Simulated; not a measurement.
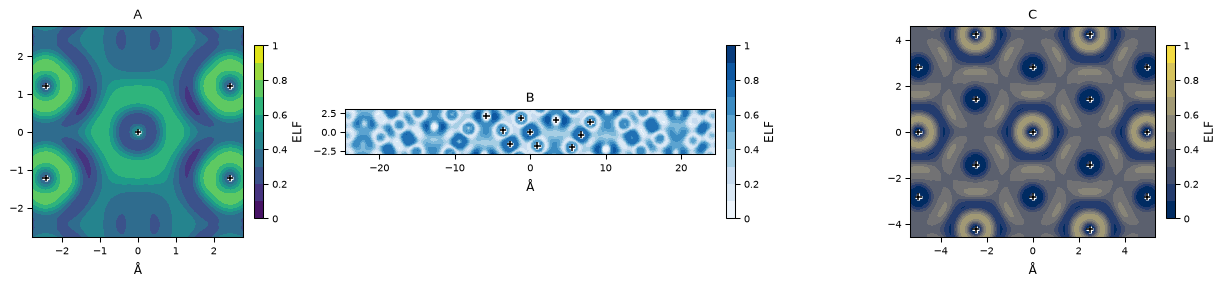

The electron localisation function of 3 systems, each on a plane through atoms (crosses mark nuclei in the plane).

All numbers below come from an electronic-structure code, DFT PBEsol, scalar-relativistic, plane waves, PAW.

System 1: TiGe₂, the (001) plane of the conventional cell. Space group Fddd; computed pressure about 2 GPa in this cell; computed without spin polarisation.

System 2: SiMo₃, the (001) plane of the conventional cell. Space group Pm-3n; computed without spin polarisation.

```
Si Mo
1.0
     4.86159    0.00000    0.00000
     0.00000    4.86159    0.00000
     0.00000    0.00000    4.86159
Si Mo
2 6
Cartesian
  0.0000 0.0000 0.0000
  2.4308 2.4308 2.4308
  1.2154 0.0000 2.4308
  2.4308 3.6462 0.0000
  3.6462 0.0000 2.4308
  2.4308 1.2154 0.0000
  0.0000 2.4308 3.6462
  0.0000 2.4308 1.2154
```

System 3: Ti₅Al₂C₃, the (111) plane of the conventional cell. Space group R-3m; a structure from a database of computed crystals, not necessarily the ambient phase; computed without spin polarisation.

Q: Which map belongs to which system?

A: Panel A is system 2, SiMo₃: the plane holds Si and Mo. Mo–Mo (2.43 Å): the ELF is about 0.30 at the midpoint. Panel B is system 3, Ti₅Al₂C₃: the plane holds Ti, Al and C. Ti–C (2.06 Å): the ELF peaks at about 0.75 in the valence shell of C, 0.7 Å from its nucleus, and is about 0.30 at the midpoint. Panel C is system 1, TiGe₂: the plane holds Ti and Ge. Ti–Ge (2.81 Å): the ELF is about 0.40 at the midpoint.

Run times: 3 timed runs behind this (inputs of 6 to 10 atoms) took 86 s to 8.8 min of wall time each, on 1 to 2 threads of AMD EPYC (Zen 3) or Intel Xeon Platinum 8259CL (Skylake/Cascade Lake). Among them: PBEsol single point (8 atoms), 86 s on 2 threads; PBEsol cell relaxation (10 atoms), 8.8 min on 2 threads. The times give a sense of scale, and aren't a controlled comparison. The hosts were shared with other jobs. The program was a development build.
